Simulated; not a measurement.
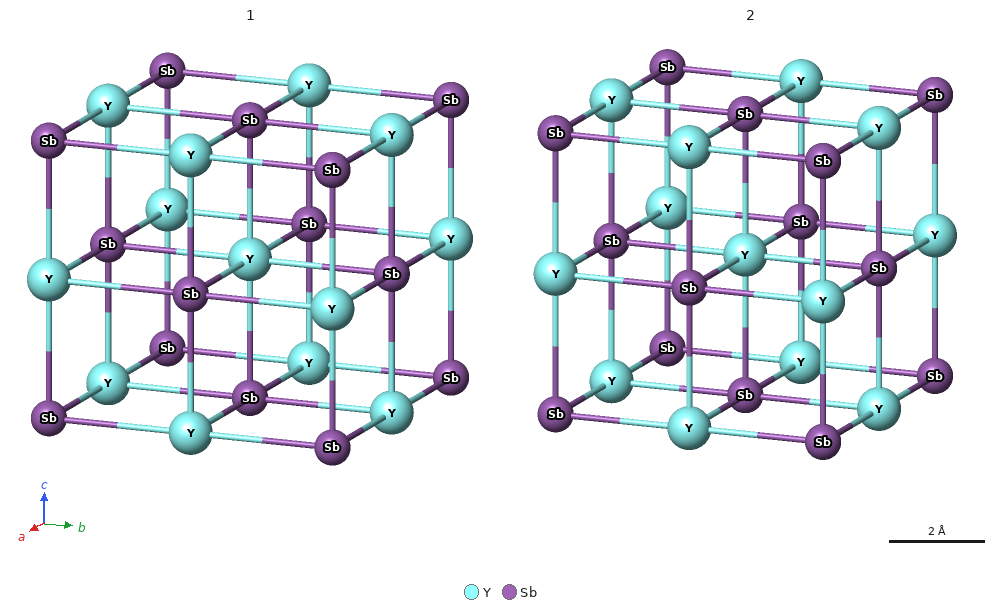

Two geometries of a crystal of YSb (set up in Fm-3m): one is the relaxed structure, the other was perturbed away from it. The picture is a ball-and-stick view of the conventional cell (2 times the calculation's cell), seen slightly off an axis. Lengths and directions refer to the drawn axes.

Method: DFT PBEsol, scalar-relativistic, plane waves, PAW. (plane-wave cutoff 420 eV; k-point mesh 12 × 12 × 10; occupations gaussian; smearing width 0.1 eV; no spin polarisation)

Question: Which is the distorted one, and what does the distortion cost?

Answer: Structure 1 is the perturbed one. Biaxial strain in the a–b plane, +6.0 %, is applied. The c axis and the atoms are relaxed. Energy change: +91.2 meV per atom. Pressure: 0.0 GPa before, −4.9 GPa after. The principal stresses (compression positive) are 0.0 GPa along c and −7.3 GPa across it. The drawn cell changes as follows: a = b 6.117 → 6.484 Å (+6.0 %), c 6.117 → 6.043 Å (−1.2 %); the volume changes by +11.0 %. The atoms keep their places relative to the cell (all moves are under 0.005 Å). Near-neighbour distances before and after: Sb–Y 3.059 → 3.021 to 3.242 Å. The space group (tolerance 0.01 Å) goes from Fm-3m (No. 225) to I4/mmm (No. 139).

Wall times with 4 atoms in the input, where recorded: PBEsol single point, 15 s on one thread of Intel Xeon 6975P-C (Granite Rapids); PBEsol cell relaxation, 3.3 min on one thread of Arm Neoverse V2. Each time covers all that its run computed. The hosts were shared, so the times are rough. The program was a development build.
